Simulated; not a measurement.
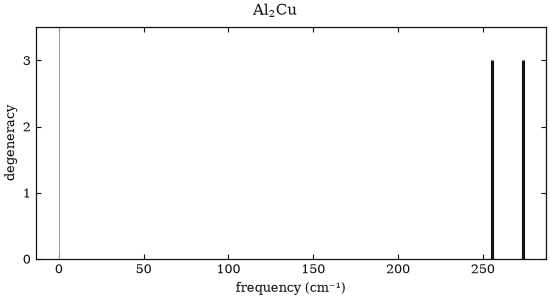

The plot gives the computed zone-centre optical phonon frequencies (the three acoustic modes are left out) for Al₂Cu, space group Fm-3m (No. 225).

Structure:
```yaml
crystal:
  lattice:
    - [-2.04527, 2.04527, 2.89245]
    - [2.04527, -2.04527, 2.89245]
    - [2.04527, 2.04527, -2.89245]
  atoms:
    - { symbol: Al, position: [0.75000, 0.25000, 0.50000] }
    - { symbol: Al, position: [0.25000, 0.75000, 0.50000] }
    - { symbol: Cu, position: [0.50000, 0.50000, 0.00000] }
```

Calculation: harmonic phonon frequencies at the zone centre with atoms at rest in the given cell, without the long-range term of polar modes, the three translations left out, imaginary frequencies are negative; plane waves with PAW datasets, Γ-centred k mesh. Level: PBE, no spin polarisation.

wave cutoff 420 eV; k mesh 16×16×16; occupations Fermi–Dirac; smearing width 0.15 eV; pressure 0 GPa; phonon method linear response.

Are there unstable modes?

Answer. No frequency is imaginary, so the structure is stable to these displacements (zone-boundary modes weren't tested here).

What is the highest frequency?

Answer. The highest mode lies at 273.5 cm⁻¹.

List the optical modes with their degeneracies.

Answer. 255.5 (×3), 273.5 (×3) cm⁻¹.

Caveats: metal sensitive to the k mesh.

The PBE phonon run behind this took 56 s of wall time on one thread of Intel Xeon Platinum 8488C (Sapphire Rapids), with a peak memory of 1.1 GiB. The command was `dft run input.yaml --threads 1 --pin off --max-ram 2560MiB --backend cpu --events-out ev --progress --plain --runs-dir out`. The host was shared, and the program was a development build.
